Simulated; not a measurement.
## Two runs on SnO

System: SnO (Pm, 4 atoms in the cell).
Method of run A: DFT PBE, scalar-relativistic, plane waves, PAW, no spin polarisation.

The structure derives from a Materials Project entry. Text and figures count atoms from 1; the logs count them from 0 in places.

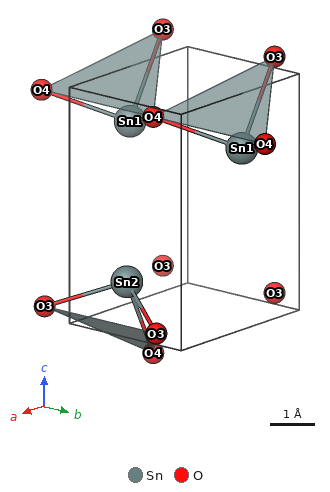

Figure 1. The input geometry (polyhedral view of the cell of the calculation, set on other vectors, seen at an oblique angle; polyhedra are completed across the faces of the cell; atoms are numbered from 1 in the order of the input).

Input, run A:
```yaml
crystal:
  lattice:
    - [3.355005, 0.0, 0.0]
    - [0.0, 5.674104, 0.0]
    - [0.0, 0.0, 4.22197]
  atoms:
    - { symbol: Sn, position: [0.0, 0.231909, 0.513144] }
    - { symbol: Sn, position: [0.5, 0.768091, 0.013144] }
    - { symbol: O, position: [0.0, 0.89125, 0.7901496572] }
    - { symbol: O, position: [0.5, 0.10875, 0.236857] }
basis:
  ecutwfc: 420
kpoints:
  mp_grid: { grid: [8, 6, 6] }
hamiltonian:
  xc: pbe
scf:
  occupations: { method: gaussian, width: 0.02 }
output:
  forces: true
  stress: true
  eigenvalues: true
  write_density: true
  write_potential: true
  elf: true
  volumetric_format: npy
```

Command:
```bash
dft run input.yaml --threads 1 --pin off --max-ram 1331MiB --backend cpu --events-out ev --progress --plain --runs-dir out
```

Hardware: 1 thread of an x86-64 CPU, shared host.

Output, shortened to warnings, some set-up lines, iterations and results (run A):
```
Basis set: ecut = 420 eV, 1551 PW (Γ), exchange–correlation on 48×80×60 points (8 copies of the dense FFT grid, shifted against one another)
Symmetry: 2 space group operations
k-points: 100 of 288 (time reversal used)
Initial density: superposition of atomic densities (neutral atoms: chi_scale 0, normalization atom), corrected by the library's trained network
[...]
SCF iter   1: F=—  HF=-13182.943699 eV  |F-HF|=—  |Δ(HF+E_count)|=         —  Δρ=2.55e-3  dr2=6.41e-3  ethr=1.77e-3  ⟨swp⟩=6.5  Hψ=11360  notcnv=0
SCF iter   2: F=—  HF=-13182.943636 eV  |F-HF|=—  |Δ(HF+E_count)|=   6.28e-5  Δρ=1.30e-3  dr2=1.33e-3  ethr=1.60e-5  ⟨swp⟩=2.0  Hψ=4613  notcnv=0
SCF iter   3: F=—  HF=-13182.943795 eV  |F-HF|=—  |Δ(HF+E_count)|=   1.59e-4  Δρ=2.93e-4  dr2=9.93e-5  ethr=3.32e-6  ⟨swp⟩=2.1  Hψ=3687  notcnv=0
SCF iter   4: F=—  HF=-13182.943814 eV  |F-HF|=—  |Δ(HF+E_count)|=   1.93e-5  Δρ=9.32e-5  dr2=7.52e-6  ethr=2.48e-7  ⟨swp⟩=2.2  Hψ=3519  notcnv=0
SCF iter   5: F=—  HF=-13182.943820 eV  |F-HF|=—  |Δ(HF+E_count)|=   6.17e-6  Δρ=2.33e-5  dr2=4.29e-7  ethr=1.88e-8  ⟨swp⟩=2.3  Hψ=3594  notcnv=0
SCF iter   6: F=-13182.943821 eV  HF=-13182.943821 eV  |F-HF|=1.66e-8  |Δ(HF+E_count)|=   3.02e-7  Δρ=7.82e-6  dr2=4.44e-8  ethr=2.50e-10  ⟨swp⟩=11.1  Hψ=19594  notcnv=0
SCF 1 converged in 6 iterations: F = -13182.943821 eV  dr2 = 4.44e-8
SCF converged after 6 iterations
Free energy (F): -13182.943821 eV
Harris-Foulkes:  -13182.943821 eV  (|F-HF|=1.66e-8)
Internal energy: -13182.943821 eV  (E = F + TS)
E sigma→0 (E₀):  -13182.943821 eV
Fermi energy:    8.184141 eV
--- Per-component energies (eV) ---
  E_band       = -255.597973
  E_kinetic    = 722.612428
  E_local      = -3064.193229  (includes V_loc(G=0)·N_el)
  E_nonlocal   = 32.133300
  E_hartree    = 1607.343260
  E_xc         = -912.230368
  E_vxc        = -379.487073  (∫ρ·V_xc dr)
  E_paw        = -8588.593442  (= ΣΔE_a)
  E_vpaw       = -781.350189  (= ΣTr[D̂ρ^β])
  E_aug_tail   = 0.004806  (compensation charges beyond the density's cutoff)
  E_ewald      = -2980.020576
  E_smearing   = -0.000000  (= −TS)
  E_closure    = 0.000000  (closes the sum)
  Σ components = -13182.943821   (vs F -13182.943821, Δ=0.00e0)
--- Forces (eV/Å), atoms counted from 1 ---
  atom   1  Sn     0.00000000    -0.13896566     0.10978512
  atom   2  Sn     0.00000000    -0.81896719     1.14241636
  atom   3  O      0.00000000     1.05640968    -1.69587970
  atom   4  O      0.00000000    -0.09848042     0.44373907
  max |Σ_I F_I| component: 6.09e-5 eV/Å
--- Stress (GPa, compression-positive) ---
        4.964550       0.000000       0.000000
        0.000000       1.435477      -0.010834
        0.000000      -0.010833       2.456699
  P = ⅓ Tr σ = 2.9522 GPa (29.522 kbar)
```

For run B the input was changed thus:
```diff
+  xc_grid: 4
-  mp_grid: { grid: [8, 6, 6] }
+  mp_grid: { grid: [4, 3, 3] }
+  algorithm: density_mixing
-  write_density: true
-  write_potential: true
-  elf: true
-  volumetric_format: npy
```

What does this change do to the results?

The free energy of run B is 0.31 meV per atom lower, the joint effect of these numerical settings. The gap on the mesh goes from 1.40 to 1.56 eV. The number of SCF iterations is the same. The irreducible k-points go from 100 to 15.

Output, shortened to warnings, some set-up lines, iterations and results (run B):
```
Basis set: ecut = 420 eV, 1551 PW (Γ), exchange–correlation on 96×160×120 points (64 copies of the dense FFT grid, shifted against one another)
Symmetry: 2 space group operations
k-points: 15 of 36 (time reversal used)
Initial density: superposition of atomic densities (neutral atoms: chi_scale 0, normalization atom), corrected by the library's trained network
[...]
SCF iter   1: F=—  HF=-13182.945015 eV  |F-HF|=—  |Δ(HF+E_count)|=         —  Δρ=2.58e-3  dr2=6.35e-3  ethr=1.77e-3  ⟨swp⟩=6.2  Hψ=1681  notcnv=0
SCF iter   2: F=—  HF=-13182.944881 eV  |F-HF|=—  |Δ(HF+E_count)|=   1.34e-4  Δρ=1.31e-3  dr2=1.37e-3  ethr=1.59e-5  ⟨swp⟩=2.1  Hψ=687  notcnv=0
SCF iter   3: F=—  HF=-13182.945035 eV  |F-HF|=—  |Δ(HF+E_count)|=   1.54e-4  Δρ=2.82e-4  dr2=9.31e-5  ethr=3.43e-6  ⟨swp⟩=2.1  Hψ=564  notcnv=0
SCF iter   4: F=—  HF=-13182.945073 eV  |F-HF|=—  |Δ(HF+E_count)|=   3.73e-5  Δρ=9.39e-5  dr2=7.54e-6  ethr=2.33e-7  ⟨swp⟩=2.3  Hψ=540  notcnv=0
SCF iter   5: F=—  HF=-13182.945078 eV  |F-HF|=—  |Δ(HF+E_count)|=   5.91e-6  Δρ=2.55e-5  dr2=4.76e-7  ethr=1.89e-8  ⟨swp⟩=2.3  Hψ=539  notcnv=0
SCF iter   6: F=-13182.945079 eV  HF=-13182.945079 eV  |F-HF|=1.91e-8  |Δ(HF+E_count)|=   3.16e-7  Δρ=7.96e-6  dr2=4.52e-8  ethr=2.50e-10  ⟨swp⟩=6.6  Hψ=1692  notcnv=0
SCF 1 converged in 6 iterations: F = -13182.945079 eV  dr2 = 4.52e-8
SCF converged after 6 iterations
Free energy (F): -13182.945079 eV
Harris-Foulkes:  -13182.945079 eV  (|F-HF|=1.91e-8)
Internal energy: -13182.945079 eV  (E = F + TS)
E sigma→0 (E₀):  -13182.945079 eV
Fermi energy:    8.262127 eV
--- Per-component energies (eV) ---
  E_band       = -255.685550
  E_kinetic    = 722.587695
  E_local      = -3064.097985  (includes V_loc(G=0)·N_el)
  E_nonlocal   = 32.142179
  E_hartree    = 1607.286366
  E_xc         = -912.196095
  E_vxc        = -379.448419  (∫ρ·V_xc dr)
  E_paw        = -8588.651469  (= ΣΔE_a)
  E_vpaw       = -781.442028  (= ΣTr[D̂ρ^β])
  E_aug_tail   = 0.004806  (compensation charges beyond the density's cutoff)
  E_ewald      = -2980.020576
  E_smearing   = -0.000000  (= −TS)
  E_closure    = 0.000000  (closes the sum)
  Σ components = -13182.945079   (vs F -13182.945079, Δ=0.00e0)
--- Forces (eV/Å), atoms counted from 1 ---
  atom   1  Sn     0.00000000    -0.12701471     0.11637707
  atom   2  Sn     0.00000000    -0.82238623     1.13987192
  atom   3  O      0.00000000     1.05197131    -1.69155664
  atom   4  O      0.00000000    -0.10256792     0.43537372
  max |Σ_I F_I| component: 6.61e-5 eV/Å
--- Stress (GPa, compression-positive) ---
        4.925034       0.000000       0.000000
        0.000000       1.325274      -0.004387
        0.000000      -0.004386       2.403595
  P = ⅓ Tr σ = 2.8846 GPa (28.846 kbar)
```

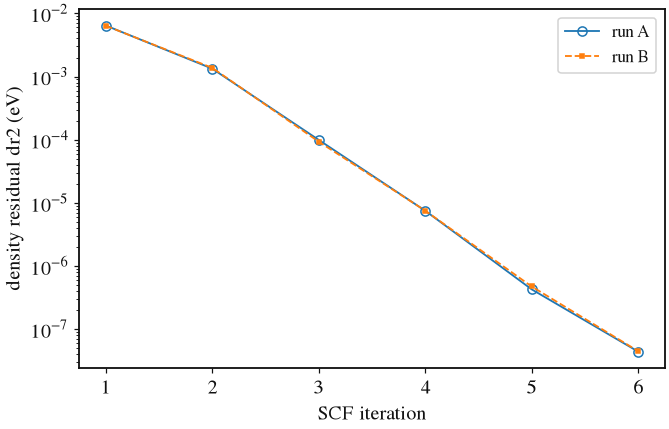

Figure 2. Convergence of the two runs: density residual dr2 against the SCF iteration. Run A takes 6 iterations in all, and run B takes 6.

The two runs side by side:

```tsv
quantity	run A	run B
outcome	converged	converged
free energy per atom (eV)	−3295.7360	−3295.7363
gap on the mesh (eV)	1.40	1.56
pressure (GPa)	2.95	2.88
largest force (eV/Å)	1.998	1.992
SCF iterations	6	6
irreducible k-points	100	15
plane waves at Γ	1551	1551
wall time (shared host)	44 s	7.6 s
```

For run B: These settings are looser than, or depart from, a standard set-up, so the numbers are not reference values for this system.
